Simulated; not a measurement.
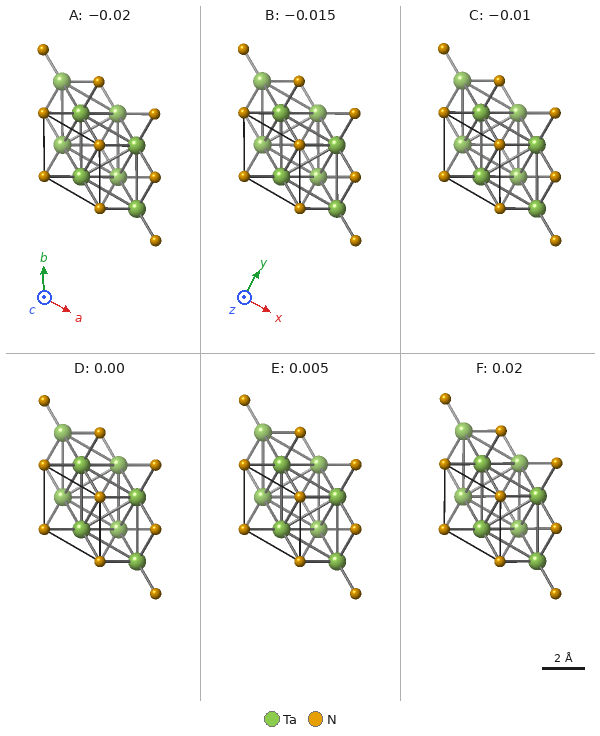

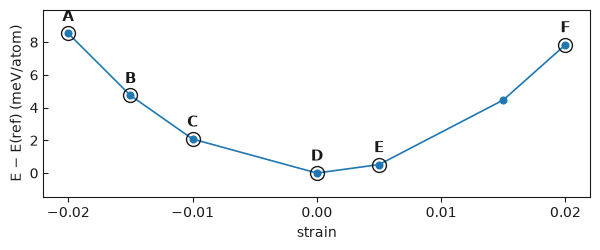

Crystalline Ta₂N (P-3m1): the cell is strained along y alone, with the atoms kept at their fractional coordinates. x, y and z are the Cartesian axes of the input. The lettered frames are marked on the plot. Style: ball-and-stick. Shown: the cell of the calculation, repeated 2 × 2 × 1 with one cell outlined, along the c axis.

Computed with DFT PBEsol, scalar-relativistic, plane waves, PAW. (plane-wave cutoff 420 eV; k-point mesh 18 × 18 × 10; occupations gaussian; smearing width 0.15 eV; no spin polarisation). Energies (free energies at the smearing named) are counted from the relaxed crystal.

Q: What does the scan show?

A: Of the computed points the lowest is at the strain 0.00, 0.0 meV/atom. At the ends of the scan the energy is 8.5 meV/atom (−0.02) and 7.8 meV/atom (0.02). The curvature at zero strain, (1/V) d²E/dε², is about 500 GPa; it is C₂₂ with clamped ions. The distortion takes the space group from P-3m1 to C2/m. At the strain −0.02 the cell of the drawing goes b 3.079 → 3.033 Å, γ 120.0° → 120.5°.

The computed points:

```tsv
strain	E − E(ref) (meV/atom)
−0.020	8.5
−0.015	4.7
−0.010	2.1
0.000	0.0
0.005	0.5
0.015	4.5
0.020	7.8
```

Timing: 7 of the runs behind this (PBEsol single point; inputs of 3 atoms) took 3.1 to 56 s of wall time each (median 41 s), on 1 to 2 threads of Intel Xeon 6975P-C (Granite Rapids) or Intel Xeon Platinum 8259CL (Skylake/Cascade Lake). The hosts were shared with other jobs. The program was a development build.
